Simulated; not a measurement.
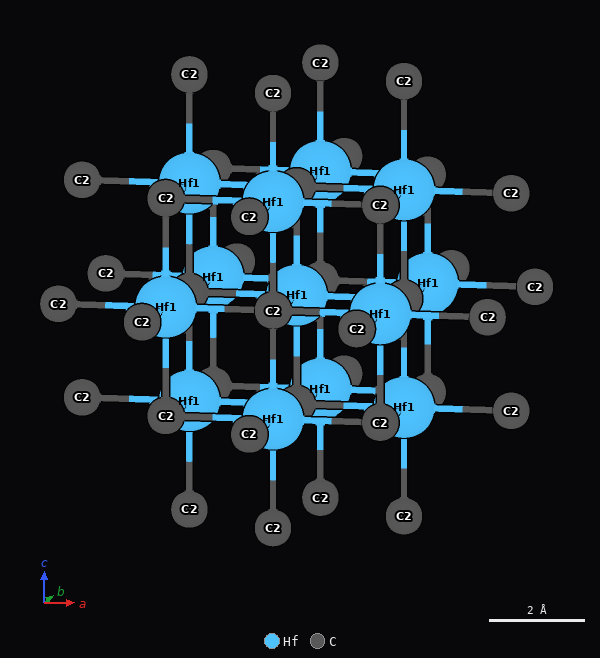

The starting point is a symmetric starting cell of HfC. A ball-and-stick model of the conventional cell (4 times the calculation's cell), seen slightly off an axis. Lengths and directions refer to the drawn axes.

These are results of an electronic-structure code, DFT PBE, scalar-relativistic, plane waves, PAW, not measurements. Settings: plane-wave cutoff 420 eV; k-point mesh 16 × 16 × 16; occupations gaussian; smearing width 0.1 eV; no spin polarisation.

Now this is done to it. All lengths are scaled by +2.5 % (volume +7.7 %), the atoms keeping their fractional coordinates. No relaxation follows. The starting cell wasn't computed here and needn't be at equilibrium, so the pressure needn't be due to the change alone.

**Predict the response.**

The pressure is −14.9 GPa (not all of it need come from the change, since the unchanged cell can be under pressure at this level too). All forces vanish by symmetry. Some distances before and after: C–Hf 2.325 → 2.383 Å. The space group stays Fm-3m (No. 225).

Drawn alike, the variant:

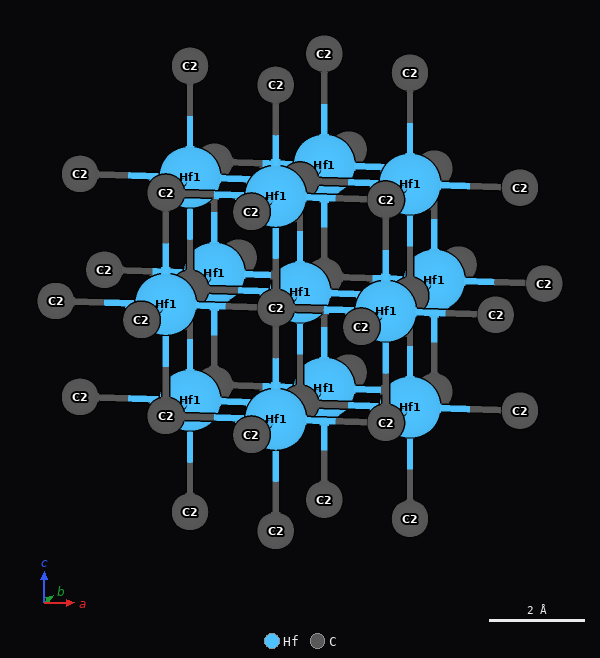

Run time: the PBE single point behind this (2 atoms in its input) took 3.7 s of wall time on one thread (processor not recorded). The program was a development build.
